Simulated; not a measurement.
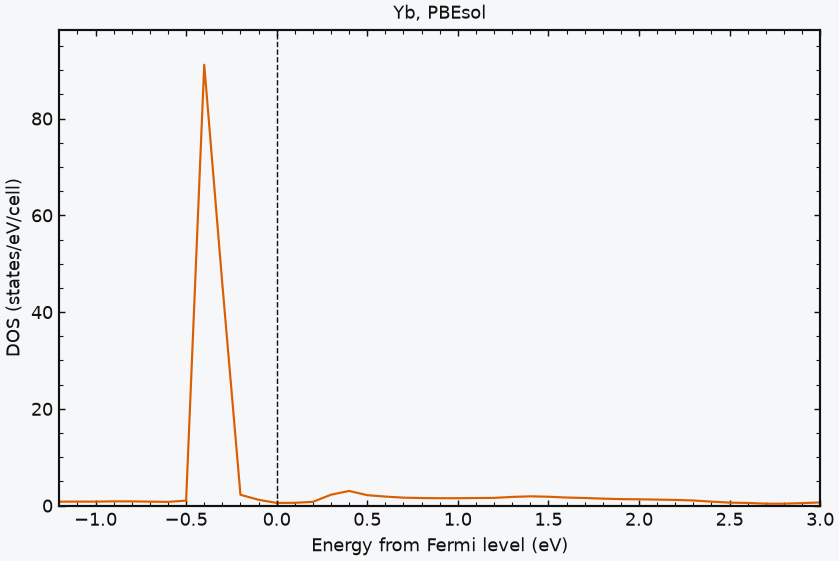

Density of states. Energies are counted from the Fermi level.

System: bcc Yb, space group Im-3m, 1 atom in the primitive cell; cubic a = 4.303 Å.

Level of theory: PBEsol, all-electron LAPW, collinear spin, ferromagnetic start that ends with little or no moment, no spin-orbit coupling, 9×9×9 k mesh in the self-consistent step, Fermi-Dirac smearing of 0.05 eV.

Q: Metal or insulator, and how many states lie at the Fermi level?

A: It is a metal. The density of states is about 0.75 per eV and cell at the Fermi level (mean within 0.1 eV) and changes fast nearby: within 0.3 eV it runs from 0.56 to 46 per eV and cell.

The density of states comes from the program's own step for it, whose mesh and broadening can differ from those of the self-consistent step. Spin-orbit coupling is left out, which matters for Yb. Semilocal functionals put the filled 4f levels of Yb too high. The cell is at −3 GPa in this functional. This isn't the form of Yb at room conditions, which is fcc.

Run time: the run behind this took 4.3 s on 2 threads of AMD EPYC 9R45 (Zen 5), with a peak memory of 0.39 GiB. Launch command: `dft run input.yaml --threads 2 --pin off --max-ram 6144MiB --backend cpu --events-out ev --progress --plain --runs-dir out`. The host was shared with other jobs. The program was a development build.
